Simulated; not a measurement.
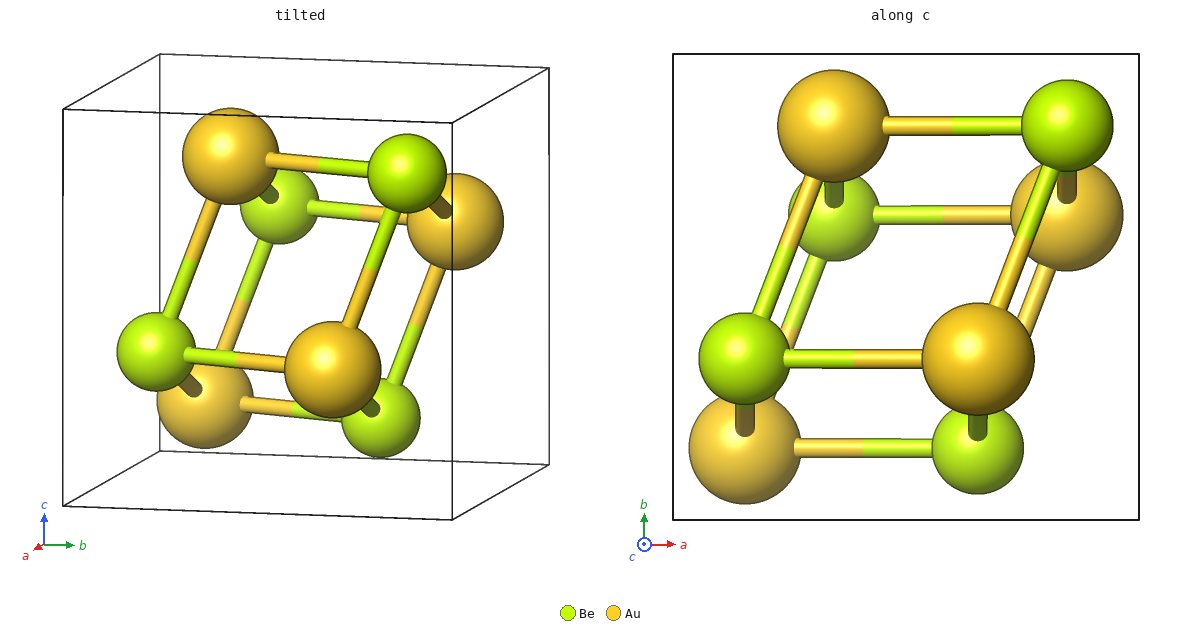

Crystal structure, ball-and-stick style, seen slightly off an axis and along the c axis. One conventional unit cell is outlined, and atoms on its boundary appear in each equivalent place.

BeAu, space group P2_13 (No. 198), a = 4.712 Å, b = 4.712 Å, c = 4.712 Å, α = 90.00°, β = 90.00°, γ = 90.00°. The cell started as a structure as deposited in the Crystallography Open Database. Earlier steps of the study may have refined or changed the cell and positions. A calculation with the program used it as input.

This one geometry was computed with an electronic-structure code (DFT, plane waves, PAW) at four levels of theory: PBEsol, PBE with spin-orbit coupling, PBE and r2SCAN.

Which level gives the highest pressure at this volume, and what does that say about its equilibrium volume?

Answer. Highest: PBE (0.0 GPa), which points to the largest equilibrium volume. Lowest, with the smallest volume: PBEsol (-5.3 GPa). Levels within 0.5 GPa of each other can't be told apart.

How does the band gap change with the level of theory?

Answer. All levels give a metal.

Collect the results in a table.

Answer.
| level | cutoff (eV) | k-mesh of the run's cell | gap (eV) | pressure (GPa) |
| --- | --- | --- | --- | --- |
| PBEsol | 420 | 8×8×8 | metal | -5.3 |
| PBE with spin-orbit coupling | 420 | 8×8×8 | metal | -1.1 |
| PBE | 420 | 8×8×8 | metal | 0.0 |
| r2SCAN | 500 | 8×8×8 | metal | -2.6 |

Gaps are taken on the k-mesh, the band path or extra points of each run.

Wall time of the runs with 8 atoms in the input: PBEsol single point, 86 s; PBE single point, 90 s; PBE single point with spin-orbit coupling, 2.4 min; r2SCAN single point, 2.5 min. They ran on 2 threads of Arm Neoverse V2. The times give a sense of scale, and aren't a controlled comparison. The hosts were shared with other jobs. The program was a development build.
